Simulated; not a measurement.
**In₃SbTe₂: a changed input and its effect**

System: In₃SbTe₂ (P-3m1, 6 atoms in the cell).
Method of run 1: DFT PBE, scalar-relativistic, plane waves, PAW, no spin polarisation.

The structure derives from a Materials Project entry. Text and figures count atoms from 1; the logs count them from 0 in places.

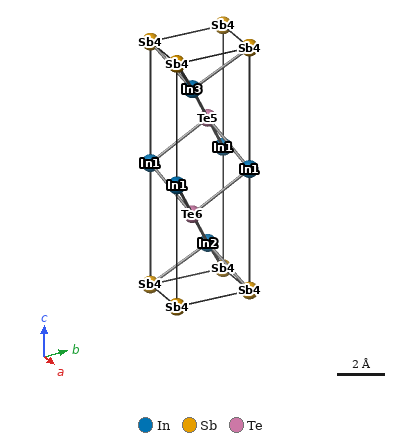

The structure as given in the input (ball-and-stick view of the cell of the calculation, seen slightly off an axis; atoms are numbered from 1 in the order of the input). Near neighbours in the crystal (not all of them lie inside the picture): In has 6 Te at 3.15 Å; In has 3 Sb at 3.06 Å and 3 Te at 3.15 Å; Sb has 6 In at 3.06 Å; Te has 6 In at 3.15 Å.

### Input file, run 1
```yaml
crystal:
  lattice:
    - [4.4280963236, 0.0, 0.0]
    - [-2.2140481618, 3.8348439066, 0.0]
    - [0.0, 0.0, 10.756447]
  atoms:
    - { symbol: In, position: [0.0, 0.0, 0.5] }
    - { symbol: In, position: [0.33333333, 0.66666667, 0.156926] }
    - { symbol: In, position: [0.66666667, 0.33333333, 0.843074] }
    - { symbol: Sb, position: [0.0, 0.0, 0.0] }
    - { symbol: Te, position: [0.33333333, 0.66666667, 0.671686] }
    - { symbol: Te, position: [0.66666667, 0.33333333, 0.328314] }
basis:
  ecutwfc: 420
  fft_grid_basis: typed
kpoints:
  mp_grid: { grid: [9, 9, 4] }
hamiltonian:
  xc: pbe
  pseudopotentials: { kind: paw }
scf:
  occupations: { method: gaussian, width: 0.05 }
output:
  forces: true
  stress: true
  eigenvalues: true
  bader: true
  write_density: true
  volumetric_format: npy
  elf: true
```

Launched with:
```bash
dft run input.yaml --threads 2 --pin off --max-ram 4096MiB --backend cpu --events-out ev --progress --plain --runs-dir out
```

Hardware: 2 threads of Arm Neoverse N1, 98 GiB of memory available, shared host.

### Output, shortened to warnings, some set-up lines, iterations and results (run 1)
```
Basis set: ecut = 420 eV, 3617 PW (Γ), exchange–correlation on 60×60×144 points (8 copies of the dense FFT grid, shifted against one another)
Symmetry: 12 space group operations
k-points: 43 of 324
Initial density: superposition of atomic densities (neutral atoms: chi_scale 0, normalization atom), corrected by the library's trained network
[...]
SCF iter   1: F=—  HF=-37239.193362 eV  |F-HF|=—  |Δ(HF+E_count)|=         —  Δρ=1.38e-3  dr2=1.94e-2  ethr=1.77e-3  ⟨swp⟩=7.3  Hψ=8705  notcnv=0  defer=28
SCF iter   2: F=—  HF=-37239.186685 eV  |F-HF|=—  |Δ(HF+E_count)|=   6.68e-3  Δρ=8.92e-4  dr2=8.91e-3  ethr=2.25e-5  ⟨swp⟩=2.0  Hψ=3730  notcnv=0  defer=73
SCF iter   3: F=—  HF=-37239.186043 eV  |F-HF|=—  |Δ(HF+E_count)|=   6.42e-4  Δρ=5.94e-4  dr2=1.13e-3  ethr=1.04e-5  ⟨swp⟩=3.0  Hψ=3331  notcnv=0  defer=73
SCF iter   4: F=—  HF=-37239.185840 eV  |F-HF|=—  |Δ(HF+E_count)|=   2.04e-4  Δρ=3.00e-4  dr2=3.12e-4  ethr=1.31e-6  ⟨swp⟩=2.1  Hψ=3316  notcnv=0  defer=73
SCF iter   5: F=—  HF=-37239.185796 eV  |F-HF|=—  |Δ(HF+E_count)|=   4.34e-5  Δρ=1.13e-4  dr2=4.20e-5  ethr=3.63e-7  ⟨swp⟩=2.0  Hψ=3283  notcnv=0  defer=73
SCF iter   6: F=—  HF=-37239.185804 eV  |F-HF|=—  |Δ(HF+E_count)|=   7.75e-6  Δρ=4.34e-5  dr2=3.39e-6  ethr=4.89e-8  ⟨swp⟩=3.0  Hψ=3510  notcnv=0  defer=73
SCF iter   7: F=—  HF=-37239.185804 eV  |F-HF|=—  |Δ(HF+E_count)|=   2.06e-7  Δρ=1.16e-5  dr2=4.25e-7  ethr=3.94e-9  ⟨swp⟩=2.0  Hψ=3316  notcnv=0  defer=73
SCF iter   8: F=—  HF=-37239.185804 eV  |F-HF|=—  |Δ(HF+E_count)|=   1.51e-7  Δρ=9.16e-6  dr2=1.43e-7  ethr=1.16e-10  ⟨swp⟩=11.5  Hψ=10788  notcnv=0
SCF iter   9: F=-37239.185804 eV  HF=-37239.185804 eV  |F-HF|=1.99e-9  |Δ(HF+E_count)|=   5.28e-9  Δρ=1.23e-6  dr2=5.72e-9  ethr=1.16e-10  ⟨swp⟩=4.2  Hψ=7489  notcnv=0
SCF 1 converged in 9 iterations: F = -37239.185804 eV  dr2 = 5.72e-9
SCF converged after 9 iterations
Free energy (F): -37239.185804 eV
Harris-Foulkes:  -37239.185804 eV  (|F-HF|=1.99e-9)
Internal energy: -37239.183896 eV  (E = F + TS)
E sigma→0 (E₀):  -37239.184850 eV
Entropy (-TS):   -0.001908 eV (-0.318 meV/atom)
Fermi energy:    8.951019 eV
--- Per-component energies (eV) ---
  E_band       = -806.683180
  E_kinetic    = 1290.848233
  E_local      = -7565.352992  (includes V_loc(G=0)·N_el)
  E_nonlocal   = 842.531547
  E_hartree    = 3692.838951
  E_xc         = -1032.293276
  E_vxc        = -601.217931  (∫ρ·V_xc dr)
  E_paw        = -26361.409319  (= ΣΔE_a)
  E_vpaw       = -2159.164537  (= ΣTr[D̂ρ^β])
  E_aug_tail   = -0.000297  (compensation charges beyond the density's cutoff)
  E_ewald      = -8106.346744
  E_smearing   = -0.001908  (= −TS)
  E_closure    = -0.000000  (closes the sum)
  Σ components = -37239.185804   (vs F -37239.185804, Δ=0.00e0)
--- Forces (eV/Å), atoms counted from 1 ---
  atom   1  In     0.00000000     0.00000000     0.00000000
  atom   2  In     0.00000000     0.00000000    -0.09304737
  atom   3  In     0.00000000     0.00000000     0.09304737
  atom   4  Sb     0.00000000     0.00000000     0.00000000
  atom   5  Te     0.00000000    -0.00000000    -0.02935754
  atom   6  Te     0.00000000     0.00000000     0.02935754
  max |Σ_I F_I| component: 3.12e-17 eV/Å
--- Stress (GPa, compression-positive) ---
       -0.264628      -0.000000       0.000000
       -0.000000      -0.264628       0.000000
        0.000000       0.000000      -0.436196
  P = ⅓ Tr σ = -0.3218 GPa (-3.218 kbar)
--- Bader charges: 6 sites ---
  site symbol  charge [e]  shift [e]
     0     In      0.6050     0.0000
     1     In      0.5315     0.0000
     2     In      0.5315     0.0000
     3     Sb     -0.4592     0.0000
     4     Te     -0.6044     0.0000
     5     Te     -0.6044     0.0000
  estimated error of the sums over rays = 2.0e-4 e
```

Run 2 used a changed input.

### The two runs side by side

| quantity | run 1 | run 2 |
| --- | --- | --- |
| outcome | converged | converged |
| free energy per atom (eV) | −6206.5310 | −6206.5270 |
| gap on the mesh (eV) | 0.00 | 0.00 |
| pressure (GPa) | −0.32 | −0.21 |
| largest force (eV/Å) | 0.093 | 0.409 |
| SCF iterations | 9 | 8 |
| irreducible k-points | 43 | 163 |
| plane waves at Γ | 3617 | 3617 |
| wall time (shared host) | 51 s | 2.7 min |

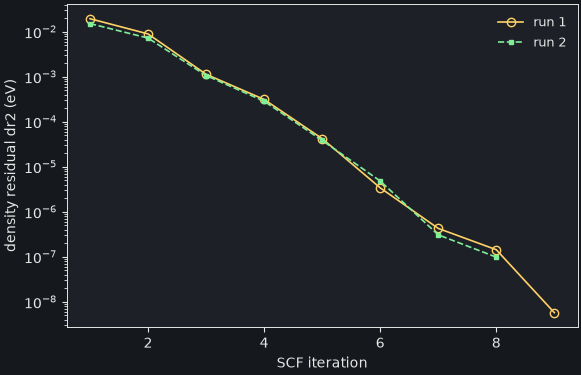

Convergence of the two runs: density residual dr2 against the SCF iteration. Run 1 takes 9 iterations in all, and run 2 takes 8.

Which change of the input explains these differences?

The change (lines with − go, lines with + come):
```diff
-    - { symbol: In, position: [0.33333333, 0.66666667, 0.156926] }
+    - { symbol: In, position: [0.3433035949, 0.6684544897, 0.143505897] }
-  elf: true
```

With the same functional and potentials, run 2 lies 4.0 meV per atom higher. The largest force goes from 0.093 to 0.409 eV/Å. The SCF takes 8 iterations against 9. The irreducible k-points go from 43 to 163. On the same kind of shared host run 2 took about 3.2 times as long.

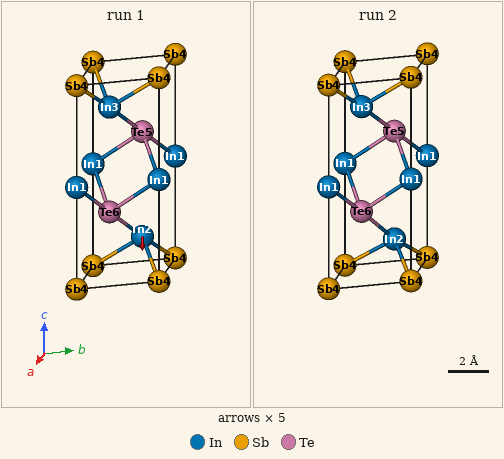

The two input geometries at one scale (ball-and-stick view of the cell of the calculation, seen slightly off an axis). The red arrows on the first give the shifts of the atoms relative to the cell, magnified 5 times. The largest move is that of In2, 0.15 Å. Te and Sb stay in place. The cell doesn't change. Among the contacts that change: In2–Te6 3.152 → 3.269 Å, In2–Sb4 3.064 → 2.954 Å.

### Output, shortened to warnings, some set-up lines, iterations and results (run 2)
```
Basis set: ecut = 420 eV, 3617 PW (Γ), exchange–correlation on 60×60×144 points (8 copies of the dense FFT grid, shifted against one another)
Symmetry: 1 space group operations
k-points: 163 of 324 (time reversal used)
Initial density: superposition of atomic densities (neutral atoms: chi_scale 0, normalization atom), corrected by the library's trained network
[...]
SCF iter   1: F=—  HF=-37239.169070 eV  |F-HF|=—  |Δ(HF+E_count)|=         —  Δρ=1.28e-3  dr2=1.51e-2  ethr=1.77e-3  ⟨swp⟩=7.2  Hψ=33005  notcnv=0  defer=118
SCF iter   2: F=—  HF=-37239.162570 eV  |F-HF|=—  |Δ(HF+E_count)|=   6.50e-3  Δρ=8.67e-4  dr2=7.20e-3  ethr=1.75e-5  ⟨swp⟩=2.0  Hψ=14326  notcnv=0  defer=287
SCF iter   3: F=—  HF=-37239.162123 eV  |F-HF|=—  |Δ(HF+E_count)|=   4.46e-4  Δρ=5.52e-4  dr2=1.06e-3  ethr=8.38e-6  ⟨swp⟩=2.4  Hψ=11915  notcnv=0  defer=287
SCF iter   4: F=—  HF=-37239.161968 eV  |F-HF|=—  |Δ(HF+E_count)|=   1.56e-4  Δρ=3.26e-4  dr2=2.85e-4  ethr=1.23e-6  ⟨swp⟩=1.6  Hψ=9008  notcnv=0  defer=287
SCF iter   5: F=—  HF=-37239.161926 eV  |F-HF|=—  |Δ(HF+E_count)|=   4.12e-5  Δρ=1.11e-4  dr2=3.83e-5  ethr=3.31e-7  ⟨swp⟩=2.0  Hψ=12448  notcnv=0  defer=287
SCF iter   6: F=—  HF=-37239.161940 eV  |F-HF|=—  |Δ(HF+E_count)|=   1.38e-5  Δρ=4.78e-5  dr2=4.81e-6  ethr=4.45e-8  ⟨swp⟩=3.0  Hψ=13346  notcnv=0  defer=287
SCF iter   7: F=—  HF=-37239.161940 eV  |F-HF|=—  |Δ(HF+E_count)|=   5.53e-7  Δρ=9.17e-6  dr2=3.06e-7  ethr=5.60e-9  ⟨swp⟩=2.0  Hψ=12505  notcnv=0  defer=287
SCF iter   8: F=-37239.161940 eV  HF=-37239.161940 eV  |F-HF|=2.38e-8  |Δ(HF+E_count)|=   1.31e-7  Δρ=6.51e-6  dr2=9.78e-8  ethr=1.16e-10  ⟨swp⟩=11.7  Hψ=41165  notcnv=0
SCF 1 converged in 8 iterations: F = -37239.161940 eV  dr2 = 9.78e-8
SCF converged after 8 iterations
Free energy (F): -37239.161940 eV
Harris-Foulkes:  -37239.161940 eV  (|F-HF|=2.38e-8)
Internal energy: -37239.159968 eV  (E = F + TS)
E sigma→0 (E₀):  -37239.160954 eV
Entropy (-TS):   -0.001971 eV (-0.329 meV/atom)
Fermi energy:    8.927160 eV
--- Per-component energies (eV) ---
  E_band       = -807.361937
  E_kinetic    = 1291.052366
  E_local      = -7588.007175  (includes V_loc(G=0)·N_el)
  E_nonlocal   = 842.676685
  E_hartree    = 3703.853514
  E_xc         = -1032.333743
  E_vxc        = -601.282748  (∫ρ·V_xc dr)
  E_paw        = -26361.592187  (= ΣΔE_a)
  E_vpaw       = -2159.482013  (= ΣTr[D̂ρ^β])
  E_aug_tail   = -0.000299  (compensation charges beyond the density's cutoff)
  E_ewald      = -8094.809130
  E_smearing   = -0.001971  (= −TS)
  E_closure    = -0.000000  (closes the sum)
  Σ components = -37239.161940   (vs F -37239.161940, Δ=0.00e0)
--- Forces (eV/Å), atoms counted from 1 ---
  atom   1  In     0.01520742     0.00249976    -0.15496818
  atom   2  In    -0.10774921    -0.02198630     0.39416261
  atom   3  In     0.02149242     0.00351397    -0.07769117
  atom   4  Sb     0.07766442     0.01803016    -0.11647207
  atom   5  Te    -0.00953689    -0.00163078    -0.04612734
  atom   6  Te     0.00291951    -0.00042721     0.00109393
  max |Σ_I F_I| component: 2.32e-6 eV/Å
--- Stress (GPa, compression-positive) ---
       -0.103847       0.100449      -0.120416
        0.100449      -0.145335      -0.027755
       -0.120416      -0.027755      -0.368622
  P = ⅓ Tr σ = -0.2059 GPa (-2.059 kbar)
--- Bader charges: 6 sites ---
  site symbol  charge [e]  shift [e]
     0     In      0.6216     0.0000
     1     In      0.5220     0.0000
     2     In      0.5258     0.0000
     3     Sb     -0.4631     0.0000
     4     Te     -0.6014     0.0000
     5     Te     -0.6049     0.0000
  estimated error of the sums over rays = 2.8e-4 e
```
